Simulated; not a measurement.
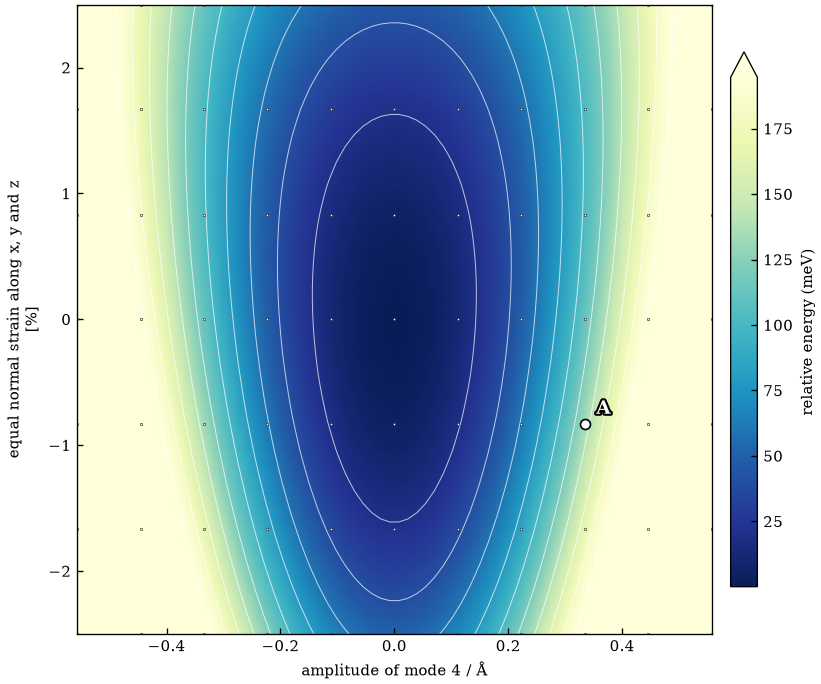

KBr (Pm-3m, No. 221; 4 atoms in the cell). The energy is mapped over a normal mode and a strain (zone-centre modes of the 4-atom cell of this scan, which folds in the wave vector (0, 0, 1/2) of the primitive cell) (x, y and z along the cube axes). Coordinates scanned: (1) amplitude of mode 4 (57 cm⁻¹), largest displacement in the unstrained cell; (2) equal normal strain along x, y and z. Nothing is relaxed (the pattern is fixed in fractional coordinates). Grid: 11 × 7 points; 42 points were computed and 35 follow by symmetry. Points are written as (first, second). Energies are in meV per cell, from the lowest grid point. Level of theory: DFT LDA, scalar-relativistic, plane waves, PAW. Settings: cutoff 420 eV, k-mesh 6×6×4 in the order of the run's cell vectors, gaussian smearing 0.05 eV, no spin polarisation.

Drawn: a smooth colour map with a few white contour lines, dots at the grid points, one colour for all values above the top of the scale, the point A. Between grid points the surface is interpolated.

Q: Is A at rest? If not, where is it pushed?

A: A, at (0.334 Å, −0.83 %), is not a stationary point. The computed force is 790 meV for each Å towards smaller values of the first coordinate and 33 meV for each 1 % towards larger values of the second coordinate.

Time and hardware: the run behind this (4 atoms in its input) took 3.8 min on one thread of Arm Neoverse V1. Command: `dft run input.yaml --threads 1 --pin off --max-ram 2048MiB --backend cpu --events-out ev --progress --plain --runs-dir out`. The host was shared with other jobs. The program was a development build.
